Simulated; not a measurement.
TiPd₃

The calculation's input:

```
crystal:
  lattice:
    - [3.8949209817, 0.0, 0.0]
    - [0.0, 3.8949209817, 0.0]
    - [0.0, 0.0, 3.8949209817]
  atoms:
    - { symbol: Pd, position: [0.5, 0.5, 0.0] }
    - { symbol: Pd, position: [0.5, 0.0, 0.5] }
    - { symbol: Pd, position: [0.0, 0.5, 0.5] }
    - { symbol: Ti, position: [0.0, 0.0, 0.0] }
hamiltonian:
  xc: pbesol
  pseudopotentials: { kind: paw }
kpoints:
  mp_grid: { grid: [7, 7, 7] }
scf:
  occupations: { method: fermi_dirac, width: 0.05 }
output:
  forces: true
  stress: true
  eigenvalues: true
  write_density: true
  write_potential: true
  elf: true
  volumetric_format: npy
```

Command:

```sh
dft run input.yaml --threads 2 --pin off --max-ram 5632MiB --backend cpu --events-out ev --progress --plain --runs-dir out
```

Below, planes, directions and counts refer to the conventional cell (a = 3.89 Å, b = 3.89 Å, c = 3.89 Å, α = 90.00°, β = 90.00°, γ = 90.00°).

Space group Pm-3m; computed pressure about −4 GPa in this cell.

These are results of Kohn-Sham DFT of a periodic cell, PBEsol, built-in PAW, not measurements.

Predict the valence pseudo-density and electron localisation function between the atoms.

Ti–Pd (2.75 Å): the density is about 0.27 e/Å³ at the midpoint; the ELF is about 0.25 at the midpoint: no localised pair shows between them.

Metal or insulator at this level of theory?

It has no gap at the Fermi level in this calculation.

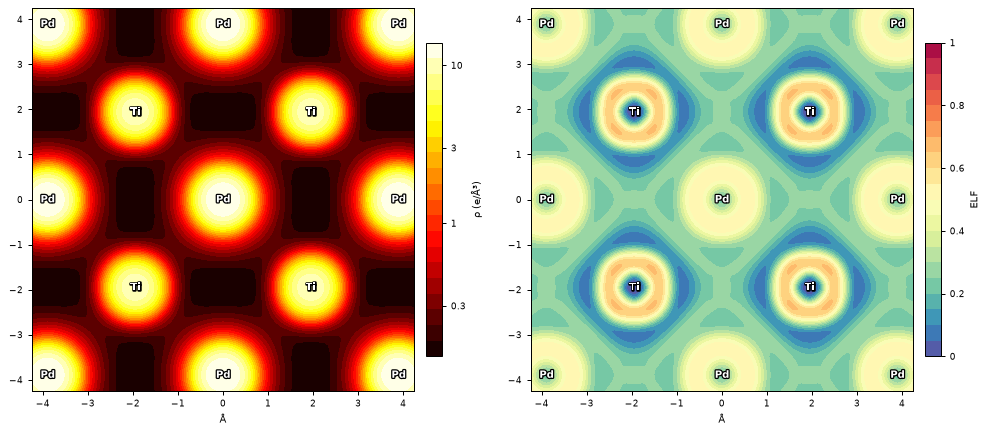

Computed valence pseudo-density and electron localisation function on the (010) plane of the conventional cell, in this order. 

Core electrons are frozen (PAW), and the valence fields are smoothed inside the atomic spheres.
